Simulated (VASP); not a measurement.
# Energy of Li along an even scaling of the cell

System: Li (Im-3m, 1 atom in the cell).
Method: Kohn-Sham DFT of a periodic cell, PBE, VASP PAW PBE potentials, recommended, no spin polarisation (VASP 6.6.1).

The 7 runs differ only in the geometry, by an even scaling of the cell at fixed fractional positions. The structure derives from an entry of the Crystallography Open Database.

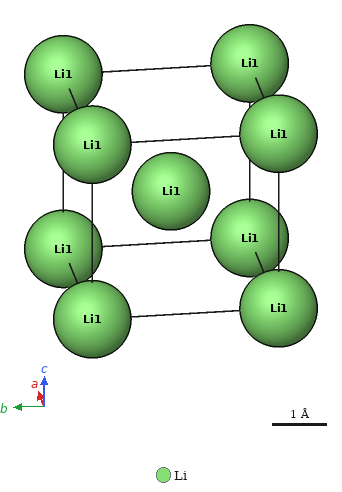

Figure 1. The structure of run 4 (spheres-only view of the cell 2 times as large as that of the calculation, set on its symmetry axes, seen at an oblique angle; atoms are numbered from 1 in the order of the input).

### INCAR of run 4
```
SYSTEM = Li
PREC = Accurate ; ENCUT = 520
EDIFF = 1E-7 ; ISMEAR = -1
SIGMA = 0.05 ; LREAL = .False.
LASPH = .True. ; NELM = 80
ALGO = Normal ; ISIF = 2
LWAVE = .False. ; LCHARG = .False.
GGA = PE ; NBANDS = 8
```

### KPOINTS of run 4
```
Automatic mesh
0
Gamma
  11 11 11
  0 0 0
```

### POSCAR of run 4
```
Li
1.0
   -1.7546500000      1.7546500000      1.7546500000
    1.7546500000     -1.7546500000      1.7546500000
    1.7546500000      1.7546500000     -1.7546500000
Li
1
Direct
    0.0000000000      0.0000000000      0.0000000000
```

Command:
```bash
cat potpaw_PBE.64/Li_sv/POTCAR > POTCAR
mpirun -np 1 vasp_std > vasp.out
```

Lattice vectors (Å) and fractional positions of run 4:
```
  -1.754650    1.754650    1.754650
   1.754650   -1.754650    1.754650
   1.754650    1.754650   -1.754650
Li  0.000000  0.000000  0.000000
```

Run 2 has the same physical settings and fractional positions; its lattice vectors (Å) are:
```
  -1.730936    1.730936    1.730936
   1.730936   -1.730936    1.730936
   1.730936    1.730936   -1.730936
```

### Results, with one run withheld

| run | volume per atom (Å³) | free energy per atom, from the lowest run given (meV) | pressure (GPa) |
| --- | --- | --- | --- |
| 1 | 20.312 | 0.00 | −0.12 |
| 2 | 20.744 | ? | ? |
| 3 | 21.177 | 1.53 | −0.65 |
| 4 | 21.609 | 3.31 | −0.88 |
| 5 | 22.041 | 5.69 | −1.08 |
| 6 | 22.473 | 8.62 | −1.28 |
| 7 | 22.905 | 12.04 | −1.45 |

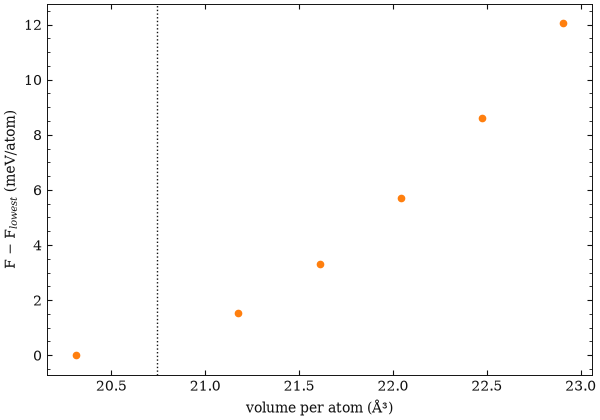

Figure 2. Free energy per atom of the runs given; the dotted line marks run 2.

Estimate the energy of run 2 from the others.

A cubic polynomial in V^(−2/3) (the Birch–Murnaghan form), fitted to the 6 runs given, misses them by under 0.01 meV per atom. With x = V^(−2/3) − 0.12844 Å⁻², it reads F = 3.891 − 1320.6 x + 1.1348e+05 x² − 2.4342e+05 x³ (meV per atom). At run 2 it gives 0.40 meV per atom, and the run itself gives 0.40. The slope of the fit gives a pressure −dF/dV of −0.29 GPa there, and the run prints −0.40 GPa. The two needn't agree exactly: the fit is approximate, and the printed stress carries an error of its own. The fit has no minimum inside this range.

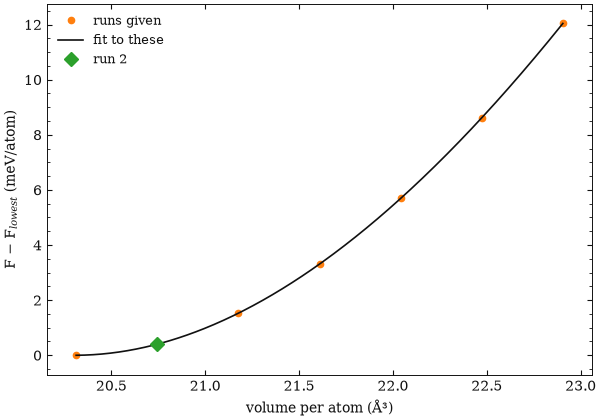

Figure 3. The fit and the withheld run.

### OSZICAR and lines of OUTCAR (run 2)
```
N       E                     dE             d eps       ncg     rms          rms(c)
DAV:   1    -0.861787591375E-01   -0.86179E-01   -0.73416E+02   904   0.265E+02
DAV:   2    -0.188578052533E+01   -0.17996E+01   -0.17758E+01  1288   0.353E+01
DAV:   3    -0.191078073631E+01   -0.25000E-01   -0.24999E-01  1024   0.317E+00
DAV:   4    -0.191108366552E+01   -0.30293E-03   -0.30293E-03  1368   0.337E-01
DAV:   5    -0.191108499917E+01   -0.13337E-05   -0.13337E-05  1056   0.157E-02    0.223E-01
DAV:   6    -0.190996564548E+01    0.11194E-02   -0.28812E-04  1408   0.660E-02    0.127E-01
DAV:   7    -0.190943177474E+01    0.53387E-03   -0.67823E-04  1400   0.102E-01    0.276E-02
DAV:   8    -0.190943116336E+01    0.61137E-06   -0.69698E-06  1016   0.193E-02    0.118E-03
DAV:   9    -0.190942830865E+01    0.28547E-05   -0.36443E-07  1280   0.545E-03    0.358E-04
DAV:  10    -0.190942715844E+01    0.11502E-05   -0.19929E-08   576   0.106E-03    0.164E-04
DAV:  11    -0.190942712214E+01    0.36303E-07   -0.47675E-09   504   0.548E-04
   1 F= -.19094271E+01 E0= -.19075618E+01  d E =-.373058E-02
[... from OUTCAR:]
  free energy    TOTEN  =        -1.90942712 eV
  energy without entropy =       -1.90569654  energy(sigma->0) =       -1.90756183
 E-fermi :   0.5791     XC(G=0):  -6.9881     alpha+bet : -7.2106
  free  energy   TOTEN  =        -1.9094271221 eV
  energy  without entropy=       -1.9056965408  energy(sigma->0) =       -1.90756183
```

Wall times: PBE single point, 3.4 s; PBE equation of state (6 runs), 4.4 to 5.1 s each. They ran on one MPI rank of AMD EPYC 9R45 (Zen 5). The times give a sense of scale, and aren't a controlled comparison. The hosts were shared with other jobs.
